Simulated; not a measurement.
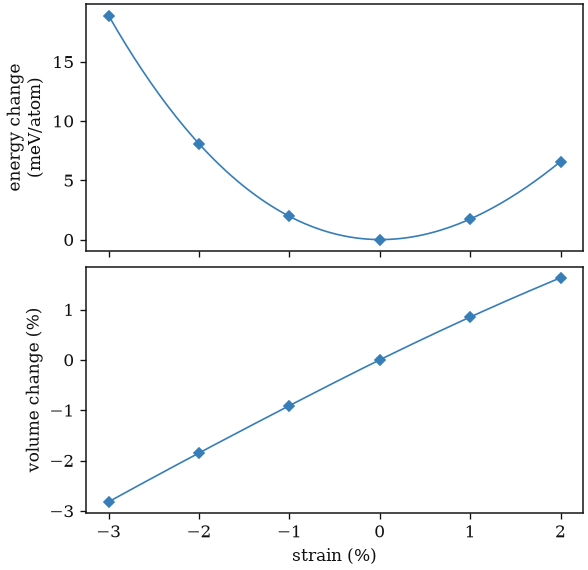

Caption: Energy change and volume change against strain for Ni, space group Fm-3m (No. 225).

The energy rises on both sides of the starting structure, which is therefore the lowest of these points. The energy change is 18.89 meV/atom at strain −3 % and 6.58 meV/atom at 2 %; the lowest computed point is at strain 0 % (0.00 meV/atom). The volume change rises from −2.82 % at strain −3 % to 1.63 % at 2 %. The solid is metallic at every point.

How it was computed, with an electronic-structure code: energy, stress and cell of a relaxed crystal along a series of strains, atoms and what the cell freedom names relaxed within the symmetry; plane waves with PAW datasets, Γ-centred k mesh; energies extrapolated to zero smearing. Level: PBE, collinear spin. The state reached is ferromagnetic.

wave cutoff 420 eV; k mesh 20×20×14; occupations Gaussian; smearing width 0.1 eV; strain kind biaxial in the ab plane; cell freedom length and tilt of c free.

Cell as given: a = 2.488 Å, b = 2.488 Å, c = 3.519 Å, α = 90.00°, β = 90.00°, γ = 90.00°; 2 atoms.

Wall-clock times with 2 atoms in the input: PBE single point, 33 s on one thread of Intel Xeon Platinum 8375C (Ice Lake); PBE cell relaxation (5 runs), 2.5 to 3.7 min each on one thread of Intel Xeon Platinum 8259CL (Skylake/Cascade Lake). The times give a sense of scale, and aren't a controlled comparison. The hosts were shared, and the program was a development build.
